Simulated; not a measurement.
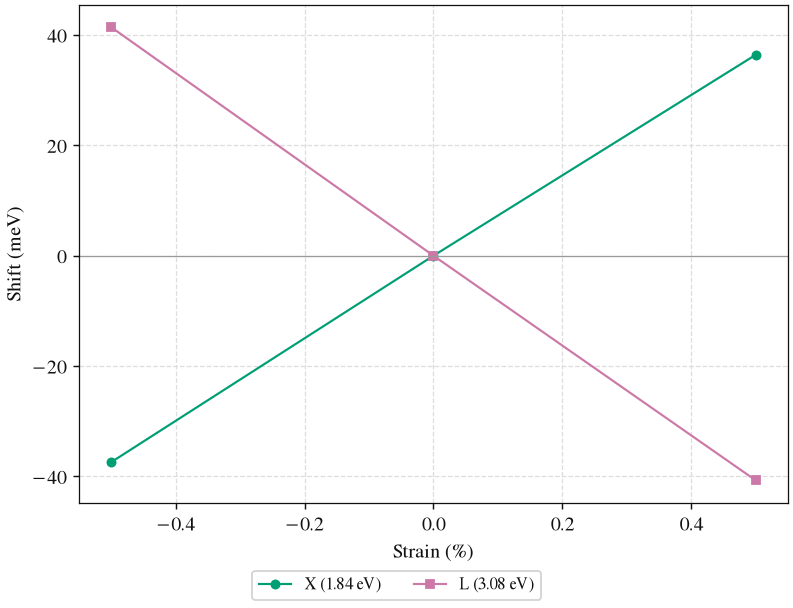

Shifts of the lowest conduction level at the points named, against the centre of the valence top at Γ (unstrained energies in the legend). The lowest empty level at Γ is degenerate or close to the next one, and isn't followed.

System: zincblende BeTe, space group F-43m, 2 atoms in the primitive cell, in a cell relaxed beforehand; cubic a = 5.606 Å. Here all lengths are changed by ±0.5 %, and the atoms are carried along without relaxing. Method: PBEsol, all-electron LAPW, no spin polarisation, no spin-orbit coupling, 8×8×8 k mesh, fixed occupations.

Question: How fast does each conduction level move?

Answer: For each 1 % of strain: +74 meV at X and −82 meV at L. Over dlnV = 3 % that gives deformation potentials of +2.5 eV at X and −2.7 eV at L, against the valence top.

Spin-orbit coupling is left out, which matters for Te. LDA, GGA and most meta-GGA functionals understate gaps.

Time and hardware: 3 timed runs behind this (inputs of 2 atoms) took 6.9 to 8.1 s of wall time each, on one thread of Intel Xeon Platinum 8488C (Sapphire Rapids). The hosts were shared, so the times are rough. The program was a development build.
